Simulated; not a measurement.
CaSi₂

The calculation's input:

```
crystal:
  lattice:
    - [3.8500009506, 0.0, 0.0]
    - [-1.9250004753, 3.3341986279, 0.0]
    - [0.0, 0.0, 5.2]
  atoms:
    - { symbol: Ca, position: [0.0, 0.0, 0.0] }
    - { symbol: Si, position: [0.3333333333, 0.6666666667, 0.4] }
    - { symbol: Si, position: [0.6666666667, 0.3333333333, 0.6] }
kpoints:
  mp_grid: { grid: [11, 11, 7] }
  band_path:
    path:
      - [0.0, 0.0, 0.0]
      - [0.5, 0.0, 0.0]
      - [0.3333333333, 0.3333333333, 0.0]
      - [0.0, 0.0, 0.0]
      - [0.0, 0.0, 0.5]
      - [0.5, 0.0, 0.5]
      - [0.3333333333, 0.3333333333, 0.5]
      - [0.0, 0.0, 0.5]
      - [0.5, 0.0, 0.5]
    npoints: 14
scf:
  occupations: { method: fermi_dirac, width: 0.08 }
hamiltonian:
  xc: lda
  pseudopotentials: { kind: paw }
output:
  forces: true
  stress: true
  eigenvalues: true
  efg: { contact_densities: true }
  populations: true
  bader: true
  dos: { projected: true, de: 0.2, e_range: [-14, 8] }
  write_density: true
  write_potential: true
  elf: true
  volumetric_format: npy
```

Launched as:

```sh
dft run input.yaml --threads 1 --pin off --max-ram 4096MiB --backend cpu --events-out ev --progress --plain --runs-dir out
```

Below, planes, directions and counts refer to the conventional cell (a = 3.85 Å, b = 3.85 Å, c = 5.20 Å, α = 90.00°, β = 90.00°, γ = 120.00°).

Space group P-3m1; not relaxed (largest force 0.8 eV/Å); computed pressure about −5 GPa in this cell.

Computed with an electronic-structure code, DFT, LDA, PAW with the program's default frozen-core files, scalar-relativistic.

### What will maps of the valence pseudo-density and electron localisation function show?

Ca–Si (3.04 Å): ρ is about 0.14 e/Å³ halfway; the ELF peaks at about 0.85 in the valence shell of Si, 1.0 Å from its nucleus, and is about 0.30 at the midpoint.

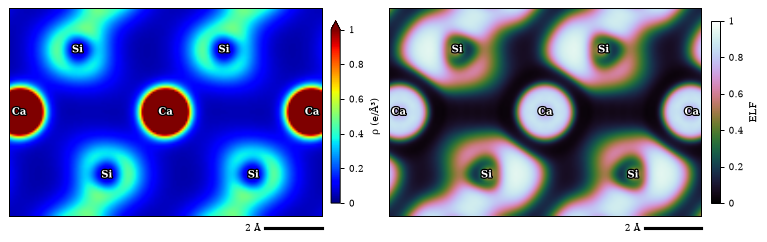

Computed valence pseudo-density and electron localisation function on the (110) plane of the conventional cell, in this order. 

Core electrons are frozen (PAW), and the valence fields are smoothed inside the atomic spheres.

Timing: the run behind this (3 atoms in its input) needed 35 s of wall time on one thread of Arm Neoverse V1, with a peak memory of 0.37 GiB. The host was shared with other jobs. The program was a development build.
